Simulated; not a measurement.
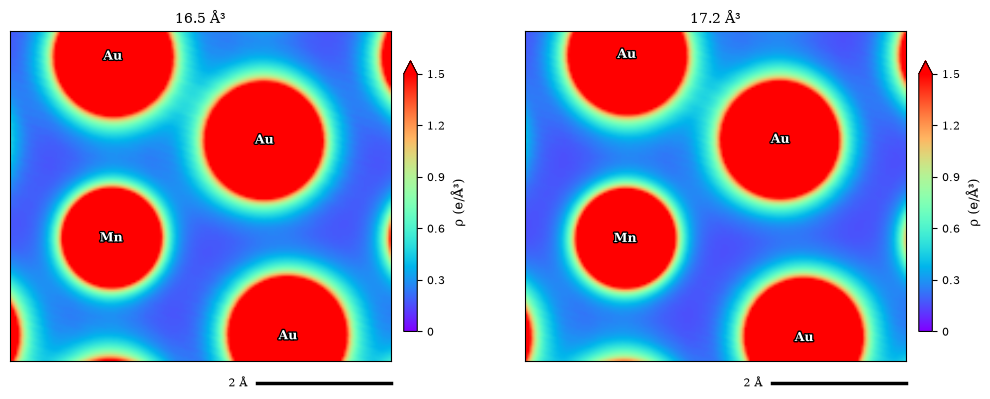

MnAu2. The valence pseudo-density of cells scaled evenly to different volumes (given per atom above each panel), on the (11̄0) plane of each (indices in the axes of the cell below), at one length scale and on one colour scale.

Spin-polarised.

Method: Kohn-Sham DFT of a periodic cell, PBE, built-in PAW.

The density is the valence pseudo-density of a PAW calculation; it isn't the true density close to the nuclei.

The largest cell:

```
CELL_PARAMETERS angstrom
-1.71448 1.71448 4.38026
1.71448 -1.71448 4.38026
1.71448 1.71448 -4.38026
ATOMIC_POSITIONS crystal
Au 0.65000 0.65000 0.00000
Au 0.35000 0.35000 0.00000
Mn 0.00000 0.00000 0.00000
```

| volume (Å³/atom) | Au–Au contact in the plane (Å) | ρ at its midpoint (e/Å³) | pressure (GPa) | largest moment (μB) | 
| --- | --- | --- | --- | --- |
| 16.52 | 2.595 | 0.510 | 6.0 | 3.85 | 
| 16.84 | 2.612 | ? | ? | ? | 
| 17.17 | 2.628 | 0.465 | 0.7 | 3.92 | 

Q: Estimate the missing row, and compare with the calculation.

A: Over the known rows ln ρ falls by 2.80 per Å of Au–Au distance (the line through the two), which gives 0.486 e/Å³ at 2.612 Å; the calculation gives 0.494 e/Å³. For the pressure, a straight line in volume between the neighbouring rows gives 3.4 GPa; the calculation gives 3.2. For the largest moment, a straight line in volume between the neighbouring rows gives 3.88 μB; the calculation gives 3.88.

Cost: 3 timed runs behind this (PBE single point; inputs of 3 atoms) took 19 to 21 s of wall time each, on 2 threads of Intel Xeon at 2.7 GHz. Launch command: `dft run input.yaml --threads 2 --pin off --max-ram 5120MiB --backend cpu --events-out ev --progress --plain --runs-dir out`. The hosts were shared, and the program was a development build.
